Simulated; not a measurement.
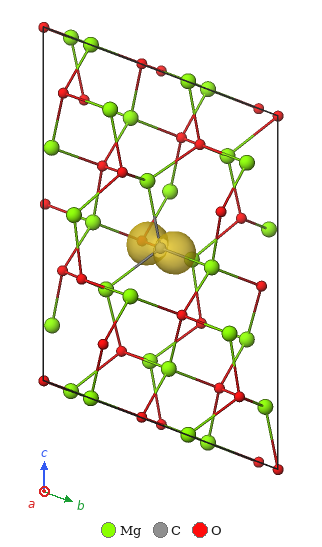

*C on an oxygen site in MgO (48-site supercell, charge −1 at the neutral defect's positions). Spin density (up less down): yellow surfaces at +0.1, none at −0.1 e/Å³, in the supercell (defect at the centre) seen along the a axis.*

Host space group P6_3mc; k mesh 2×2×2, Gaussian smearing of 0.05 eV; spin-polarised; the charge is compensated by a uniform background, with no correction for the cell's size. The host cell comes from a database of computed structures, not from a measurement. Periodic copies of the defect are only 7.6 Å apart, so its states may overlap. The defect started at one place with small seeded moments; other sites and spin states weren't tried.

Level of theory: DFT PBE, scalar-relativistic, plane waves, PAW.

In a PAW calculation such maps are meaningful between the atoms, not at the nuclei.

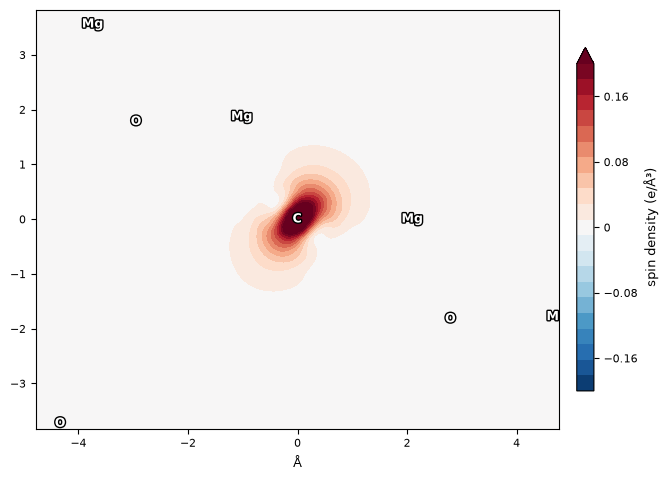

Second picture: a map on a plane through the defect site (centre) and two of its neighbours; periodic copies of the defect may show near the edges.

Question: What does the spin density show?

Answer: The supercell carries 1.0 μB.
The unpaired spin is localised: over 95 % of it stands above the even share that like atoms far from the site hold, and about 85 % lies on the five atoms within 2.2 Å of the site, out of 48. The largest shares are on the C atom at the site (80 %).
Shares are sums over atomic cells sized by the Bader volumes, so neighbours' cells catch the tails of the central atom's orbitals, and their own moments can be near zero or opposite.

Timing: 3 timed runs behind this (inputs of 48 atoms) needed 7 s to 3.5 min of wall time each, on 4 threads of Arm Neoverse V2. Launch command: `dft run input.yaml --threads 4 --pin off --max-ram 10240MiB --backend cpu --events-out ev --progress --plain --runs-dir out`. The machines were shared with other jobs. The program was a development build.
